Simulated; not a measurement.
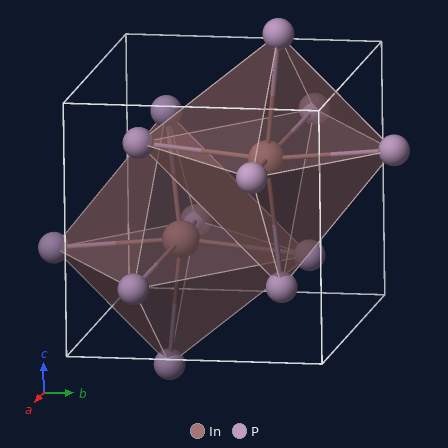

System: InP₃, space group R-3m (No. 166). The picture shows the cell.

Structure:
```yaml
crystal:
  lattice:
    - [3.71646, 2.14570, 3.27694]
    - [-3.71646, 2.14570, 3.27694]
    - [0.00000, -4.29140, 3.27694]
  atoms:
    - { symbol: In, position: [0.27352, 0.27352, 0.27352] }
    - { symbol: In, position: [0.72648, 0.72648, 0.72648] }
    - { symbol: P, position: [0.79473, 0.24146, 0.79473] }
    - { symbol: P, position: [0.79473, 0.79473, 0.24146] }
    - { symbol: P, position: [0.24146, 0.79473, 0.79473] }
    - { symbol: P, position: [0.20527, 0.75854, 0.20527] }
    - { symbol: P, position: [0.75854, 0.20527, 0.20527] }
    - { symbol: P, position: [0.20527, 0.20527, 0.75854] }
```

Computed with an electronic-structure code: harmonic phonon frequencies at the irreducible points of a q mesh with atoms at rest in the given cell, q in fractions of the reciprocal cell vectors, no long-range term at q = 0, imaginary frequencies are negative, the first points where there are many; plane waves with PAW datasets. Level: PBEsol, no spin polarisation.

| setting | value |
| --- | --- |
| wave cutoff | 420 eV |
| k mesh | 6×6×6 |
| occupations | Fermi–Dirac |
| smearing width | 0.15 eV |
| pressure | 0 GPa |
| phonon method | linear response |
| q mesh | 2×2×2 |

Predict the phonon frequencies at several wave vectors (in fractions of the reciprocal vectors of the given cell).

No frequency is imaginary, so the structure is stable to these displacements at the wave vectors computed. The highest mode among the wave vectors computed lies at 426.2 cm⁻¹, at (−0.5 −0.5 −0.5).

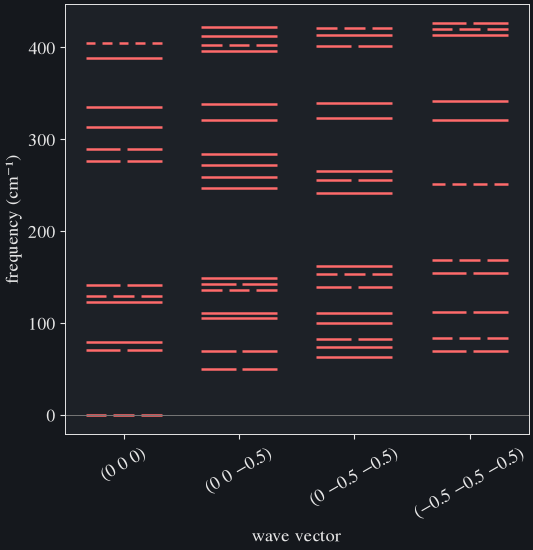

Imaginary frequencies are drawn as negative.

Keep in mind: levels loosely converged; metal sensitive to the k mesh; phonon interpolation lacks quadrupole term.

Cost: the PBEsol phonon run behind this took 4.7 min on 4 threads of Intel Xeon Platinum 8375C (Ice Lake), with a peak memory of 1.9 GiB. The command was `dft run input.yaml --threads 4 --pin off --max-ram 12288MiB --backend cpu --events-out ev --progress --plain --runs-dir out`. The host was shared, so the time is rough. The program was a development build.
